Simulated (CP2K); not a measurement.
## A series of single points on HgSe

System: HgSe (F-43m, 2 atoms in the cell).
Method: Kohn-Sham DFT of a periodic cell, LDA, GTH-PADE with UZH-TZVP basis, no spin polarisation (CP2K 2026.2).

The 6 runs differ only in the geometry, by an even scaling of the cell at fixed fractional positions. The structure derives from an entry of the Crystallography Open Database.

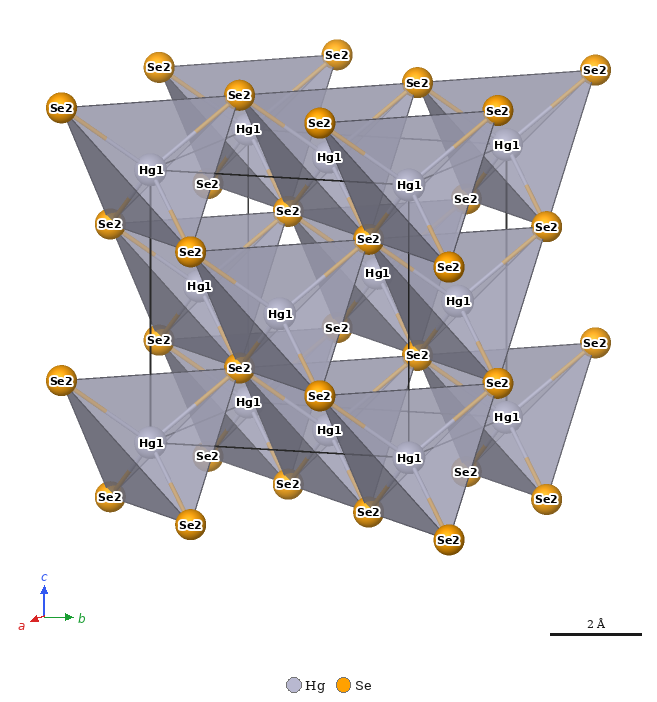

Figure 1. The structure of run 4 (polyhedral view of the cell 4 times as large as that of the calculation, set on its symmetry axes, seen slightly off an axis; polyhedra are completed across the faces of the cell; atoms are numbered from 1 in the order of the input).

## Input of run 4
```
&GLOBAL
  PROJECT hgse_eos
  RUN_TYPE ENERGY_FORCE
  PRINT_LEVEL LOW
&END GLOBAL
&FORCE_EVAL
  METHOD QS
  STRESS_TENSOR ANALYTICAL
  &DFT
    BASIS_SET_FILE_NAME BASIS_MOLOPT_UZH
    POTENTIAL_FILE_NAME GTH_POTENTIALS
    WFN_RESTART_FILE_NAME previous-RESTART.kp
    &MGRID
      CUTOFF 450
      REL_CUTOFF 60
      NGRIDS 5
    &END MGRID
    &QS
      METHOD GPW
      EPS_DEFAULT 1.0E-10
    &END QS
    &KPOINTS
      SCHEME MONKHORST-PACK 8 8 8
      GAMMA_CENTERED T
      SYMMETRY T
      SYMMETRY_BACKEND SPGLIB
    &END KPOINTS
    &SCF
      SCF_GUESS RESTART
      EPS_SCF 1.0E-6
      MAX_SCF 100
      ADDED_MOS 10
      CHOLESKY OFF
      EPS_EIGVAL 1.0E-7
      &DIAGONALIZATION ON
        ALGORITHM STANDARD
      &END DIAGONALIZATION
      &MIXING ON
        METHOD BROYDEN_MIXING
        ALPHA 0.4
        BETA 1.5
        NBUFFER 8
      &END MIXING
      &SMEAR ON
        METHOD FERMI_DIRAC
        ELECTRONIC_TEMPERATURE [K] 1160.452
      &END SMEAR
    &END SCF
    &XC
      &XC_FUNCTIONAL
        &LDA_X
        &END LDA_X
        &LDA_C_PW
        &END LDA_C_PW
      &END XC_FUNCTIONAL
    &END XC
    &PRINT
      &KPOINTS ON
      &END KPOINTS
      &MULLIKEN ON
      &END MULLIKEN
      &MO ON
        ENERGIES T
        OCCUPATION_NUMBERS T
        &EACH
          QS_SCF 0
        &END EACH
        ADD_LAST NUMERIC
      &END MO
    &END PRINT
  &END DFT
  &SUBSYS
    &CELL
      A 4.3262580642 0.0000000000 0.0000000000
      B 2.1631290321 3.7466493870 0.0000000000
      C 2.1631290321 1.2488831290 3.5323749176
      PERIODIC XYZ
    &END CELL
    &COORD
      SCALED
      Hg  0.0000000000 0.0000000000 0.0000000000
      Se  0.7500000000 0.7500000000 0.7500000000
    &END COORD
    &KIND Hg
      BASIS_SET TZVP-MOLOPT-PBE-GTH-q12
      POTENTIAL GTH-PADE-q12
    &END KIND
    &KIND Se
      BASIS_SET TZVP-MOLOPT-PBE-GTH-q6
      POTENTIAL GTH-PADE-q6
    &END KIND
    &PRINT
      &ATOMIC_COORDINATES ON
      &END ATOMIC_COORDINATES
      &CELL ON
      &END CELL
      &SYMMETRY ON
      &END SYMMETRY
    &END PRINT
  &END SUBSYS
  &PRINT
    &FORCES ON
    &END FORCES
    &STRESS_TENSOR ON
    &END STRESS_TENSOR
  &END PRINT
&END FORCE_EVAL
```

Command:
```bash
OMP_NUM_THREADS=1 cp2k.psmp -i hgse_eos.inp -o hgse_eos.out
```

Run 3 differs from it as follows:
```diff
-      A 4.3262580642 0.0000000000 0.0000000000
-      B 2.1631290321 3.7466493870 0.0000000000
-      C 2.1631290321 1.2488831290 3.5323749176
+      A 4.2689498851 0.0000000000 0.0000000000
+      B 2.1344749425 3.6970190480 0.0000000000
+      C 2.1344749425 1.2323396826 3.4855829853
```

## Results, with one run withheld

```tsv
run	volume per atom (Å³)	free energy per atom, from the lowest run given (meV)	pressure (GPa)
1	26.383	20.83	4.35
2	26.944	8.40	2.78
3	27.505	?	?
4	28.628	0.00	−0.96
5	29.189	5.10	−1.93
6	29.751	13.42	−2.80
```

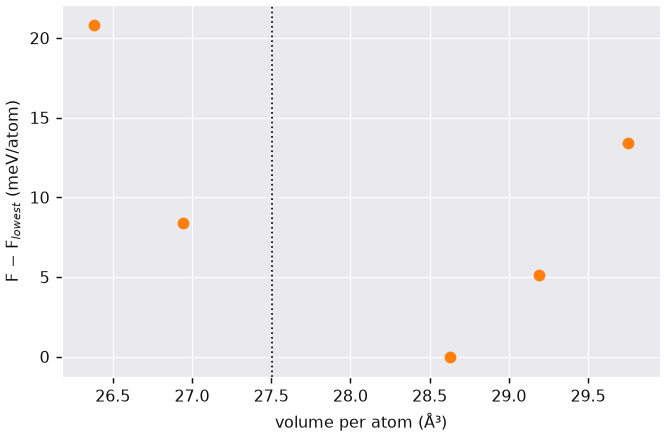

Figure 2. Free energy per atom of the runs given; the dotted line marks run 3.

What should run 3 give?

A cubic polynomial in V^(−2/3) (the Birch–Murnaghan form), fitted to the 5 runs given, misses them by under 0.01 meV per atom. With x = V^(−2/3) − 0.10812 Å⁻², it reads F = −1.4939 + 36.455 x + 9.7429e+05 x² + 4.5431e+06 x³ (meV per atom). At run 3 it gives 1.16 meV per atom, and the run itself gives 1.16. The slope of the fit gives a pressure −dF/dV of 1.38 GPa there, and the run prints 1.38 GPa. The fit has its minimum at 28.135 Å³ per atom, where V d²F/dV² gives 57.6 GPa: the bulk modulus at this level, since symmetry fixes the shape and the positions.

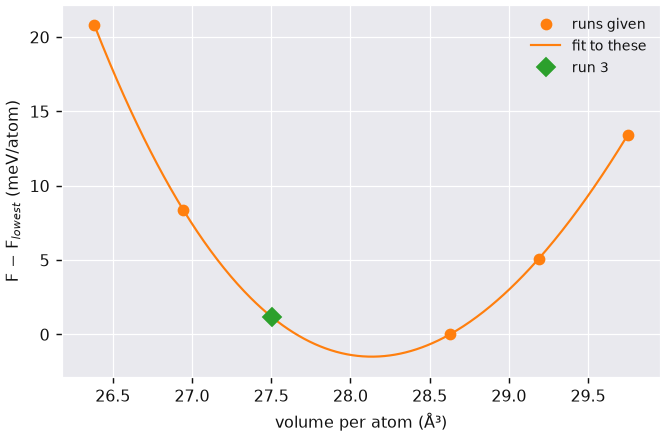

Figure 3. The fit and the withheld run.

## Some lines of the output (run 3)
```
[...]
 CELL| Volume [angstrom^3]:                                            55.010827
 CELL_REF| Volume [angstrom^3]:                                        55.010827
                        Smear method:                                FERMI_DIRAC
  Step     Update method      Time    Convergence         Total energy    Change
  Fermi energy:                                                 0.15671961710034
  Total energy:                                               -50.68335892239043
  Total energy (extrapolated to T->0):                        -50.68331640696495
 MO| E(Fermi):            0.156720 a.u.          4.264558 eV
```

Notes: Spin–orbit coupling is left out, which matters for Hg.

Time and hardware: 6 timed runs behind this (LDA single point; inputs of 2 atoms) took 24 to 28 s of wall time each (median 24 s), on one thread of Arm Neoverse V2. The hosts were shared with other jobs.
